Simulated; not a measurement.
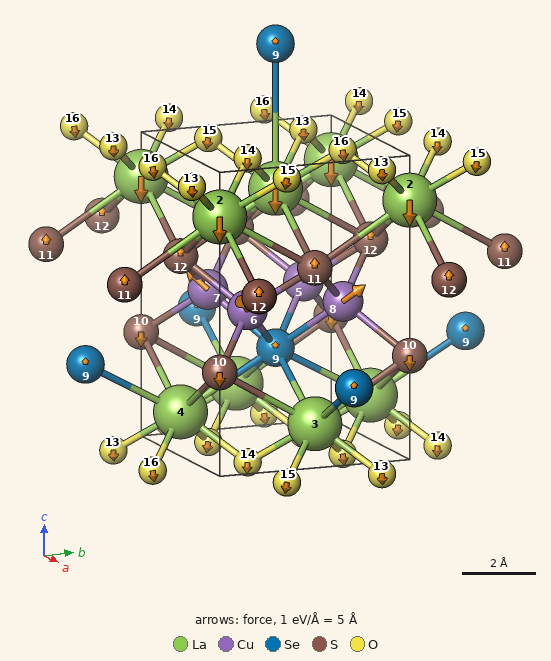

Starting geometry of solid La$_{4}$Cu$_{4}$SeS$_{3}$O$_{4}$ (built on the database structure type) with the computed forces as orange arrows. The picture is a ball-and-stick view of the cell of the calculation, seen slightly off an axis.

Computed with DFT, PBE, plane waves, PAW.

The input:
```yaml
crystal:
  lattice:
    - [5.677326, 0.0, 0.0]
    - [0.0, 5.677326, 0.0]
    - [0.0, 0.0, 8.589678]
  atoms:
    - { symbol: La, position: [0.5, 0.5, 0.853563] }
    - { symbol: La, position: [0.0, 0.0, 0.853554] }
    - { symbol: La, position: [0.0, 0.5, 0.145516] }
    - { symbol: La, position: [0.5, 0.0, 0.145516] }
    - { symbol: Cu, position: [0.248536, 0.751464, 0.50103] }
    - { symbol: Cu, position: [0.751464, 0.248536, 0.50103] }
    - { symbol: Cu, position: [0.248536, 0.248536, 0.50103] }
    - { symbol: Cu, position: [0.751464, 0.751464, 0.50103] }
    - { symbol: Se, position: [0.5, 0.5, 0.329231] }
    - { symbol: S, position: [0.0, 0.0, 0.341729] }
    - { symbol: S, position: [0.0, 0.5, 0.658196] }
    - { symbol: S, position: [0.5, 0.0, 0.658196] }
    - { symbol: O, position: [0.249774, 0.750226, 0.999345] }
    - { symbol: O, position: [0.750226, 0.249774, 0.999345] }
    - { symbol: O, position: [0.249774, 0.249774, 0.999345] }
    - { symbol: O, position: [0.750226, 0.750226, 0.999345] }
kpoints:
  mp_grid: { grid: [4, 4, 4] }
hamiltonian:
  xc: pbe
scf:
  occupations: { method: fermi_dirac, width: 0.02 }
relax:
  f_tol: 0.005
  cell: {}
```

Q: What follows when this structure is relaxed?

A: It isn't relaxed: the largest force vector, on Cu atoms, is 0.17 eV/Å. The final displacements follow the starting forces only in part (cosine between the two patterns 0.85). The largest moves relative to the cell, 0.093 Å, are those of Cu5, Cu6, Cu7 and Cu8. Cu8 goes along [2 2 1]. By element the largest moves are Cu 0.093 Å, Se 0.079 Å, S 0.061 Å, La 0.033 Å, O 0.025 Å. Cell: a = b 5.677 → 5.686 Å (+0.2 %), c 8.590 → 8.624 Å (+0.4 %). Volume +0.7 %. Near-neighbour distances that change, for instance: La1–Se9 4.086 → 4.215 Å, La3–Se9 3.248 → 3.308 Å, Cu5–Se9 2.501 → 2.553 Å, La1–S11 3.298 → 3.283 Å. Bond angles that change, for instance: S10–Cu6–S11 108.6° → 111.5°, Se9–Cu6–S11 109.0° → 106.2°. The space group stays P4mm (No. 99). The energy falls by 3.0 meV per atom in 5 accepted moves (8 points after the start). The largest force component goes from 0.15 to 0.0041 eV/Å. The pressure goes from 0.71 to 0.01 GPa. The line search rejected the trial steps at points 1, 5 of the run, counted from 0. At 1 point the geometry stayed and the basis and grid were re-selected for the new cell (energy shift of 0.1 meV per atom at most each time).

Cost: the PBE relaxation behind this (16 atoms in its input) took 31 s of wall time on one NVIDIA H100 GPU, with 2 threads of AMD EPYC 7R13 (Zen 3). The host was shared with other jobs. The program was a development build.
